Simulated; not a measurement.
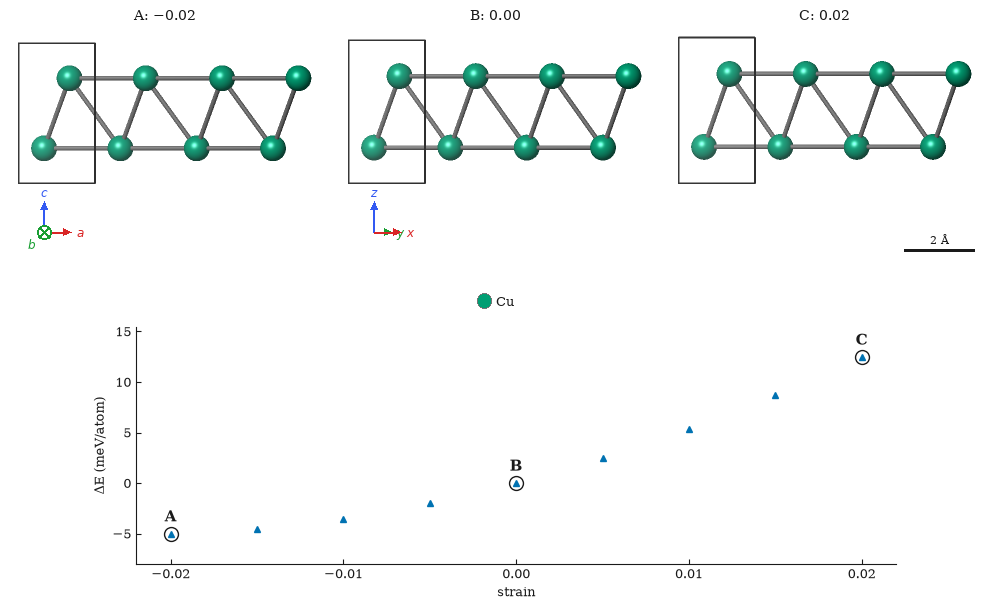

A scan of crystalline Cu (P6_3/mmc): the cell is strained along z alone, with the atoms kept at their fractional coordinates. x, y and z are the Cartesian axes of the input. The lettered frames are marked on the plot. A ball-and-stick model of the cell of the calculation, repeated 4 × 3 × 1 with one cell outlined, seen along the b axis.

Theory: DFT LDA, scalar-relativistic, plane waves, PAW. Settings: plane-wave cutoff 420 eV; k-point mesh 21 × 21 × 12; occupations gaussian; smearing width 0.15 eV; no spin polarisation. Energies (free energies at the smearing named) are counted from the cell as listed in its source, which wasn't relaxed.

Question: Describe the profile.

Answer: The lowest computed point lies at the strain −0.02 (−5.0 meV/atom). The energy is still falling at the end of the range, so the minimum along this coordinate lies there or beyond. The unrelaxed reference is under a pressure of −8.1 GPa, which tilts the curve. The distortion keeps the space group P6_3/mmc. At the strain −0.02 the cell of the drawing goes c 4.113 → 4.030 Å.

The computed points:

```
strain  ΔE (meV/atom)
−0.020           −5.0
−0.015           −4.5
−0.010           −3.5
−0.005           −2.0
 0.000            0.0
 0.005            2.5
 0.010            5.4
 0.015            8.7
 0.020           12.5
```

Time and hardware: 9 of the runs behind this (LDA single point; inputs of 2 atoms) took 8.3 to 12 s of wall time each (median 9.2 s), on one thread (processor not recorded). Launch command: `dft run input.yaml --threads 1 --pin off --max-ram 1228MiB --backend cpu --events-out ev --progress --plain --runs-dir out`. The program was a development build.
